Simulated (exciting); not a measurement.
## La: 6 runs along one coordinate

System: La (P6₃/mmc, 2 atoms in the cell).
Method: Kohn-Sham DFT of a periodic cell, PBEsol, all-electron LAPW+lo, shipped species files, no spin polarisation (exciting sodium).

The 6 runs differ only in the geometry, by an even scaling of the cell at fixed fractional positions. The structure derives from an entry of the Crystallography Open Database.

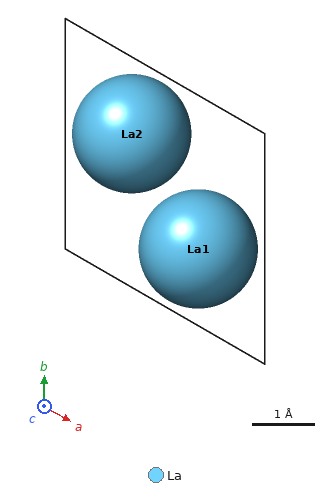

Figure 1. The structure of run 4 (spheres-only view of the cell of the calculation, along the c axis; atoms are numbered from 1 in the order of the input). An atom can appear more than once, as a periodic image.

### Input of run 4
```
<input>
  <title>La</title>
  <structure speciespath="./" tshift="false">
    <crystal scale="1">
      <basevect>7.086472967347 0.000000000000 0.000000000000</basevect>
      <basevect>-3.543236483673 6.137065612970 0.000000000000</basevect>
      <basevect>0.000000000000 0.000000000000 11.470637576478</basevect>
    </crystal>
    <species speciesfile="La.xml" rmt="2.3">
      <atom coord="0.666666666700 0.333333333300 0.750000000000"/>
      <atom coord="0.333333333300 0.666666666700 0.250000000000"/>
    </species>
  </structure>
  <groundstate do="fromscratch" ngridk="8 8 5" rgkmax="9.5" gmaxvr="14" lmaxapw="10" lmaxmat="10" lmaxvr="8" xctype="GGA_PBE_SOL" stype="Fermi Dirac" swidth="0.00183747" nempty="22" ValenceRelativity="iora*" epsengy="1e-05" epspot="1e-05" maxscl="60" tforce="true" outputlevel="normal"/>
  <properties>
    <chargedensityplot>
      <plot3d>
        <box grid="19 19 31">
          <origin coord="0 0 0"/>
          <point coord="1 0 0"/>
          <point coord="0 1 0"/>
          <point coord="0 0 1"/>
        </box>
      </plot3d>
    </chargedensityplot>
    <elfplot>
      <plot3d>
        <box grid="19 19 31">
          <origin coord="0 0 0"/>
          <point coord="1 0 0"/>
          <point coord="0 1 0"/>
          <point coord="0 0 1"/>
        </box>
      </plot3d>
    </elfplot>
    <exccplot>
      <plot3d>
        <box grid="19 19 31">
          <origin coord="0 0 0"/>
          <point coord="1 0 0"/>
          <point coord="0 1 0"/>
          <point coord="0 0 1"/>
        </box>
      </plot3d>
    </exccplot>
  </properties>
</input>
```

Command:
```bash
OMP_NUM_THREADS=1 exciting_smp
```

Run 2 has the same physical settings and fractional positions; its lattice vectors (Å) are:
```
   3.699318    0.000000    0.000000
  -1.849659    3.203703    0.000000
   0.000000    0.000000    5.987963
```

### Results, with one run withheld

```csv
run,volume per atom (Å³),"free energy per atom, from the lowest run given (meV)"
1,34.744,0.00
2,35.483,?
3,36.222,4.15
4,36.962,8.71
5,37.701,16.10
6,39.179,36.97
```

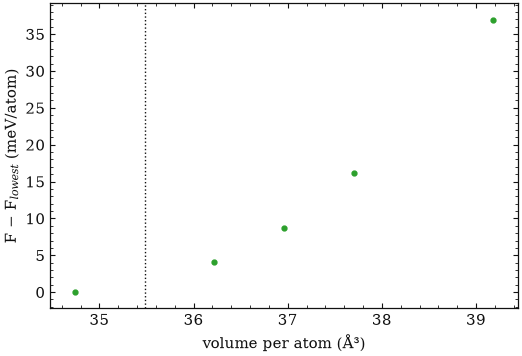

Figure 2. Free energy per atom of the runs given; the dotted line marks run 2.

Estimate the energy of run 2 from the others.

A cubic polynomial in V^(−2/3) (the Birch–Murnaghan form), fitted to the 5 runs given, misses them by at most 0.22 meV per atom. With x = V^(−2/3) − 0.09020 Å⁻², it reads F = 8.5437 − 4819.5 x + 8.1051e+05 x² − 3.5361e+07 x³ (meV per atom). At run 2 it gives 1.14 meV per atom, and the run itself gives 1.18. The fit has no minimum inside this range.

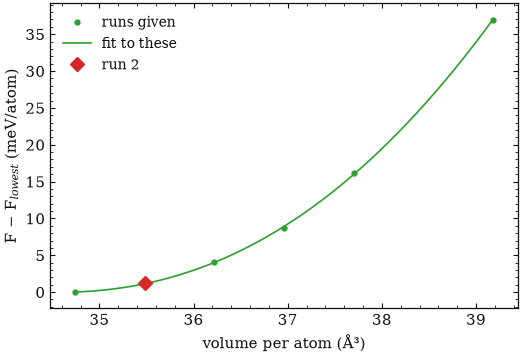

Figure 3. The fit and the withheld run.

### Some lines of the output (run 2)
```
[...]
 Total energy                               :    -16988.78627254
 Fermi energy                               :         0.36525045
 DOS at Fermi energy (states/Ha/cell)       :       123.12973335
 Absolute change in total energy   (target) :  0.434512E-04  ( 0.100000E-04)
 Total energy                               :    -16988.78627889
 Fermi energy                               :         0.36525047
 DOS at Fermi energy (states/Ha/cell)       :       123.12966319
 Absolute change in total energy   (target) :  0.634878E-05  ( 0.100000E-04)
 Total energy                               :    -16988.78627688
 DOS at Fermi energy (states/Ha/cell)       :       123.12965485
 Absolute change in total energy   (target) :  0.200965E-05  ( 0.100000E-04)
 Total energy                               :    -16988.78628680
 Fermi energy                               :         0.36525046
 DOS at Fermi energy (states/Ha/cell)       :       123.12973297
```

Wall-clock times with 2 atoms in the input: PBEsol equation of state (5 runs), 2 to 3.2 min each; PBEsol single point, 2.7 min. They ran on one thread of Intel Xeon 6975P-C (Granite Rapids). The times give a sense of scale, and aren't a controlled comparison. The hosts were shared with other jobs.
